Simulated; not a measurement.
# MoS2: 8 runs along one coordinate

System: MoS2 (6 atoms in the cell).
Method: DFT PBE+D3(BJ), scalar-relativistic, plane waves, PAW, no spin polarisation.

The 8 runs differ only in the geometry, by a shift of atoms along one path in a fixed cell. The shift s is measured from run 5: Mo1 moves along the Cartesian direction (1.00, 0.00, 0.00), and Mo2, S3, S4, S5 and S6 with it in fixed proportion. The structure derives from an entry of the Crystallography Open Database.

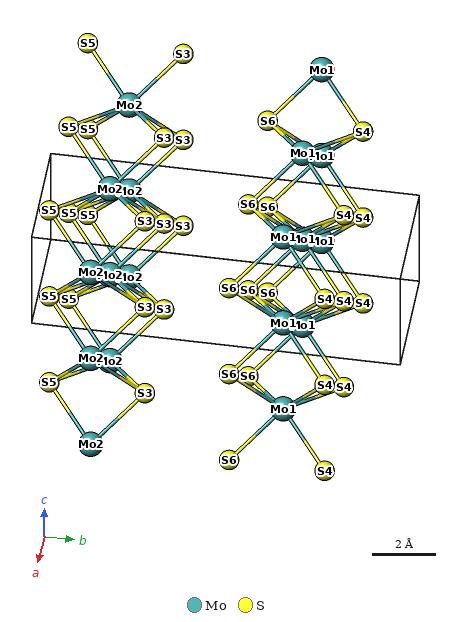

Figure 1. The structure of run 5 (ball-and-stick view of the cell of the calculation, set on other vectors, repeated 3 × 1 × 3, seen at an oblique angle; atoms are numbered from 1 in the order of the input). An atom can appear more than once, as a periodic image.

## Input of run 5
```yaml
crystal:
  lattice:
    - [3.1493511224, 0.0, 0.0]
    - [-1.5746755612, 2.7274180774, 0.0]
    - [0.0, 0.0, 12.090753891]
  atoms:
    - { symbol: Mo, position: [0.3809621922, 0.6666666667, 0.25] }
    - { symbol: Mo, position: [0.6190378078, 0.3333333333, 0.75] }
    - { symbol: S, position: [0.2860296659, 0.6666666667, 0.6204905687] }
    - { symbol: S, position: [0.7139703341, 0.3333333333, 0.1204905687] }
    - { symbol: S, position: [0.2860296659, 0.6666666667, 0.8795094313] }
    - { symbol: S, position: [0.7139703341, 0.3333333333, 0.3795094313] }
basis:
  ecutwfc: 420
kpoints:
  mp_grid: { grid: [12, 12, 4] }
hamiltonian:
  xc: pbe
  dispersion: d3bj
scf:
  occupations: { method: gaussian, width: 0.05 }
output:
  forces: true
  stress: true
  eigenvalues: true
```

Command:
```bash
dft run input.yaml --threads 2 --pin off --max-ram 5120MiB --backend cpu --events-out ev --progress --plain --runs-dir out
```

Run 3 differs from it as follows:
```diff
-    - { symbol: Mo, position: [0.3809621922, 0.6666666667, 0.25] }
-    - { symbol: Mo, position: [0.6190378078, 0.3333333333, 0.75] }
-    - { symbol: S, position: [0.2860296659, 0.6666666667, 0.6204905687] }
-    - { symbol: S, position: [0.7139703341, 0.3333333333, 0.1204905687] }
-    - { symbol: S, position: [0.2860296659, 0.6666666667, 0.8795094313] }
-    - { symbol: S, position: [0.7139703341, 0.3333333333, 0.3795094313] }
+    - { symbol: Mo, position: [0.3492096196, 0.6666666667, 0.25] }
+    - { symbol: Mo, position: [0.6507903804, 0.3333333333, 0.75] }
+    - { symbol: S, position: [0.3175654442, 0.6666666667, 0.6204905687] }
+    - { symbol: S, position: [0.6824345558, 0.3333333333, 0.1204905687] }
+    - { symbol: S, position: [0.3175654442, 0.6666666667, 0.8795094313] }
+    - { symbol: S, position: [0.6824345558, 0.3333333333, 0.3795094313] }
```

## Results, with one run withheld

```csv
run,shift s of Mo1 (Å),"free energy per atom, from the lowest run given (meV)",pressure (GPa),gap on the mesh (eV),force along the path (eV/Å)
1,−0.5500,15.68,0.56,0.74,0.415
2,−0.3500,3.57,0.15,0.77,0.277
3,−0.1000,?,?,?,?
4,−0.0500,0.00,0.03,0.78,−0.147
5,0.0000,1.51,0.08,0.78,−0.215
6,0.1000,6.10,0.24,0.76,−0.330
7,0.1500,9.04,0.34,0.76,−0.372
8,0.2000,12.27,0.45,0.75,−0.401
```

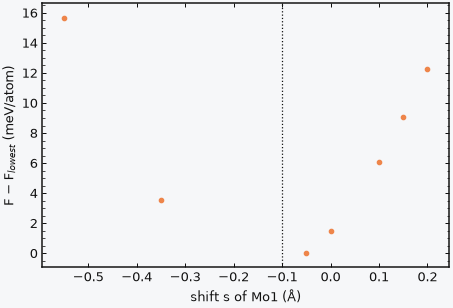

Figure 2. Free energy per atom of the runs given; the dotted line marks run 3.

Fit the runs given and predict run 3.

A cubic polynomial in the coordinate, fitted to the 7 runs given, misses them by at most 0.23 meV per atom. With x = s + 0.0714, it reads F = −0.17882 + 16.326 x + 108.68 x² + 10.862 x³ (meV per atom). At run 3 it gives −0.56 meV per atom, and the run itself gives −0.93. The slope of the fit gives a force −dF/ds of −0.061 eV/Å along the path (summed over the atoms that move), and the printed forces give −0.075 eV/Å. The fit has its minimum at s = −0.1474 Å. The gap on the mesh lies between 0.74 eV (run 1) and 0.78 eV (run 3); run 3 has 0.78 eV. These are gaps of this functional on this mesh, which can miss the band edges; they aren't the measured gap.

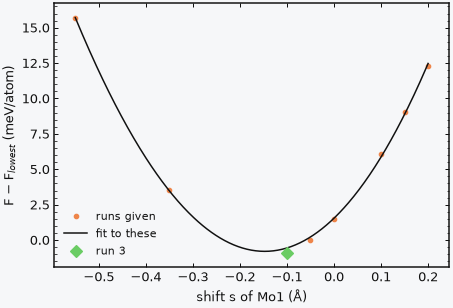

Figure 3. The fit and the withheld run.

## Output, shortened to warnings, some set-up lines, iterations and results (run 3)
```
Basis set: ecut = 420 eV, 2009 PW (Γ), exchange–correlation on 48×48×162 points (8 copies of the dense FFT grid, shifted against one another)
Symmetry: 4 space group operations
k-points: 222 of 576
Initial density: superposition of atomic densities (neutral atoms: chi_scale 0, normalization atom), corrected by the library's trained network
[...]
SCF iter   1: F=—  HF=-13528.083512 eV  |F-HF|=—  |Δ(HF+E_count)|=         —  Δρ=5.68e-3  dr2=9.18e-3  ethr=1.77e-3  ⟨swp⟩=6.7  Hψ=31164  notcnv=0
SCF iter   2: F=—  HF=-13528.091520 eV  |F-HF|=—  |Δ(HF+E_count)|=   8.01e-3  Δρ=3.23e-3  dr2=2.75e-3  ethr=1.77e-5  ⟨swp⟩=2.1  Hψ=13070  notcnv=0
SCF iter   3: F=—  HF=-13528.096142 eV  |F-HF|=—  |Δ(HF+E_count)|=   4.62e-3  Δρ=2.06e-4  dr2=6.06e-5  ethr=5.28e-6  ⟨swp⟩=2.0  Hψ=10138  notcnv=0
SCF iter   4: F=—  HF=-13528.096156 eV  |F-HF|=—  |Δ(HF+E_count)|=   1.50e-5  Δρ=7.67e-5  dr2=7.79e-6  ethr=1.17e-7  ⟨swp⟩=2.9  Hψ=12814  notcnv=0
SCF iter   5: F=—  HF=-13528.096159 eV  |F-HF|=—  |Δ(HF+E_count)|=   2.93e-6  Δρ=1.31e-5  dr2=1.42e-7  ethr=1.50e-8  ⟨swp⟩=2.0  Hψ=9811  notcnv=0
SCF iter   6: F=-13528.096160 eV  HF=-13528.096160 eV  |F-HF|=2.99e-9  |Δ(HF+E_count)|=   1.05e-7  Δρ=3.36e-6  dr2=1.39e-8  ethr=1.92e-10  ⟨swp⟩=7.8  Hψ=29645  notcnv=0
SCF 1 converged in 6 iterations: F = -13528.096160 eV  dr2 = 1.39e-8
SCF converged after 6 iterations
Free energy (F): -13528.096160 eV
Harris-Foulkes:  -13528.096160 eV  (|F-HF|=2.99e-9)
Internal energy: -13528.096160 eV  (E = F + TS)
E sigma→0 (E₀):  -13528.096160 eV
Fermi energy:    11.859391 eV
--- Per-component energies (eV) ---
  E_band       = -286.812484
  E_kinetic    = 1314.464010
  E_local      = -3761.327647  (includes V_loc(G=0)·N_el)
  E_nonlocal   = 398.554157
  E_hartree    = 1439.907165
  E_xc         = -758.060229
  E_vxc        = -811.467804  (∫ρ·V_xc dr)
  E_paw        = -8803.189981  (= ΣΔE_a)
  E_vpaw       = -306.845392  (= ΣTr[D̂ρ^β])
  E_aug_tail   = 0.000081  (compensation charges beyond the density's cutoff)
  E_ewald      = -3355.818253
  E_disp       = -2.625463  (pairwise vdW)
  E_smearing   = -0.000000  (= −TS)
  E_closure    = -0.000000  (closes the sum)
  Σ components = -13528.096160   (vs F -13528.096160, Δ=0.00e0)
--- Forces (eV/Å), atoms counted from 1 ---
  atom   1  Mo    -0.02248437    -0.00065736     0.00000000
  atom   2  Mo     0.02248437     0.00065736    -0.00000000
  atom   3  S      0.00744796     0.00134886     0.00290266
  atom   4  S     -0.00744796    -0.00134886     0.00290266
  atom   5  S      0.00744796     0.00134886    -0.00290266
  atom   6  S     -0.00744796    -0.00134886    -0.00290266
  max |Σ_I F_I| component: 8.67e-19 eV/Å
--- Stress (GPa, compression-positive) ---
       -0.007342       0.033146      -0.000000
        0.033146      -0.000093      -0.000000
       -0.000000      -0.000000       0.008121
  P = ⅓ Tr σ = 0.0002 GPa (0.002 kbar)
```

Cost: 8 timed runs behind this (PBE+D3(BJ) single point; inputs of 6 atoms) took 16 to 17 s of wall time each (median 16 s), on 2 threads of Intel Xeon Platinum 8259CL (Skylake/Cascade Lake). The hosts were shared with other jobs. The program was a development build.
